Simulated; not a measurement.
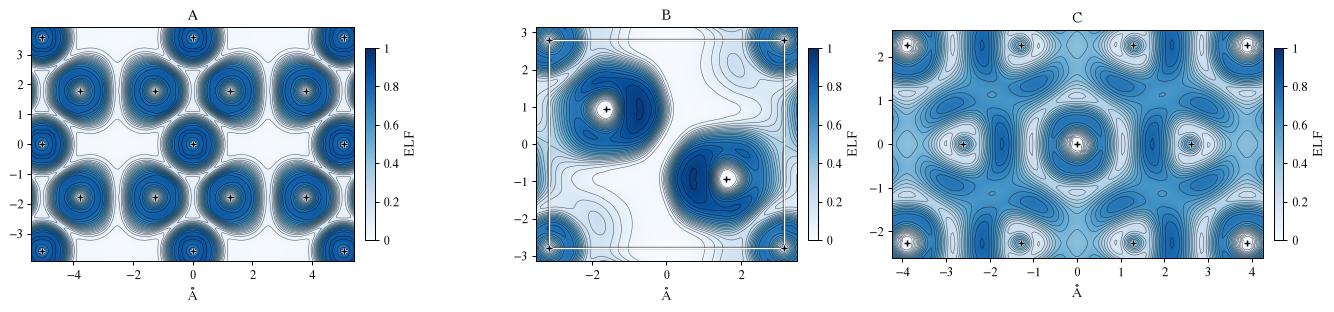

The electron localisation function of 3 systems, each on a plane through atoms (crosses mark nuclei in the plane).

Computed with an electronic-structure code, Kohn-Sham DFT of a periodic cell, PBE0, built-in PAW.

System 1: Si2W, the (11̄0) plane of the conventional cell. Space group I4/mmm.

```xyz
6
Lattice="3.2046 0.0000 0.0000 0.0000 3.2046 0.0000 0.0000 0.0000 7.7955" Properties=species:S:1:pos:R:3 pbc="T T T"
W     0.0000    0.0000    0.0000
W     1.6023    1.6023    3.8977
Si    0.0000    0.0000    5.1819
Si    1.6023    1.6023    1.2841
Si    0.0000    0.0000    2.6136
Si    1.6023    1.6023    6.5113
```

System 2: HfO2, the (011) plane of the conventional cell. Space group Fm-3m.

```yaml
crystal:
  lattice:
    - [5.05692, 0.00000, 0.00000]
    - [0.00000, 5.05692, 0.00000]
    - [0.00000, 0.00000, 5.05692]
  atoms:
    - { symbol: Hf, position: [0.00000, 0.00000, 0.00000] }
    - { symbol: Hf, position: [0.50000, 0.50000, 0.00000] }
    - { symbol: Hf, position: [0.50000, 0.00000, 0.50000] }
    - { symbol: Hf, position: [0.00000, 0.50000, 0.50000] }
    - { symbol: O, position: [0.75000, 0.25000, 0.25000] }
    - { symbol: O, position: [0.25000, 0.75000, 0.25000] }
    - { symbol: O, position: [0.25000, 0.25000, 0.75000] }
    - { symbol: O, position: [0.75000, 0.75000, 0.75000] }
    - { symbol: O, position: [0.25000, 0.25000, 0.25000] }
    - { symbol: O, position: [0.75000, 0.75000, 0.25000] }
    - { symbol: O, position: [0.75000, 0.25000, 0.75000] }
    - { symbol: O, position: [0.25000, 0.75000, 0.75000] }
```

System 3: MoS2, the (110) plane of the conventional cell. Space group P-3m1; a cell that goes back to a database of computed crystals (as listed there, or changed since), not necessarily the ambient phase; computed pressure about −3 GPa in this cell.

```
Mo S
1.0
     3.22746    0.00000    0.00000
    -1.61373    2.79507    0.00000
     0.00000    0.00000    6.31247
Mo S
1 2
Direct
  0.00000 0.00000 0.50000
  0.66667 0.33333 0.74468
  0.33333 0.66667 0.25532
```

> Match each panel to its system.

Panel A is system 2, HfO2: the plane holds Hf and O. Hf–O (2.19 Å): the ELF peaks at about 0.85 in the valence shell of O, 0.6 Å from its nucleus, and drops to about 0.15 between the two atoms; no shared electron pair shows on this line. Panel B is system 3, MoS2: the plane holds Mo and S. Mo–S (2.42 Å): the ELF peaks at about 0.85 in the valence shell of S, 0.8 Å from its nucleus, and is about 0.40 at the midpoint. Panel C is system 1, Si2W: the plane holds W and Si. Si–Si (2.57 Å): the ELF is about 0.40 at the midpoint.

Wall time of the runs with 3 atoms in the input: PBE0 single point, 33 s; PBE0 cell relaxation (2 runs), 2.9 to 3.8 min each. They ran on one NVIDIA H100 GPU, with 2 threads of AMD EPYC 7R13 (Zen 3). This isn't a like-for-like benchmark. The hosts were shared, and the program was a development build.
